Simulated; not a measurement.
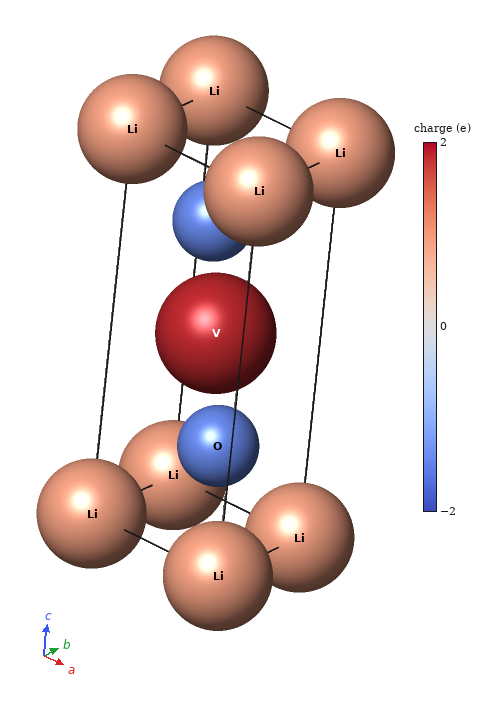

Structure drawing (spheres-only), viewed slightly off an axis. The frame is the simulation cell; atoms at its boundary are shown with their periodic copies. The atoms of this LiVO$_{2}$ cell are coloured by their Bader charge.

Calculation details: DFT, PAW plane waves, r2SCAN; E_cut = 500 eV, a 10×10×10 k-point grid, Fermi-Dirac smearing of 0.1 eV, no spin polarisation.

> Interpret the colouring.

Most positive: V; most negative: O. Charges: about Li +0.9 e; V +1.9 e; O -1.4 e.

The structure is a structure as deposited in the Crystallography Open Database, scaled to 98.4 % of the listed volume; no relaxation was done. It went into a calculation with the program.

At this level of theory the cell isn't at rest (compressed, at 5 GPa and force components up to 1.5 eV/Å), so its distances can differ from those at equilibrium, the more so the softer the solid.

Timing: the run behind this (4 atoms in its input) took 55 s (wall time) on one thread (processor not recorded). The program was a development build.
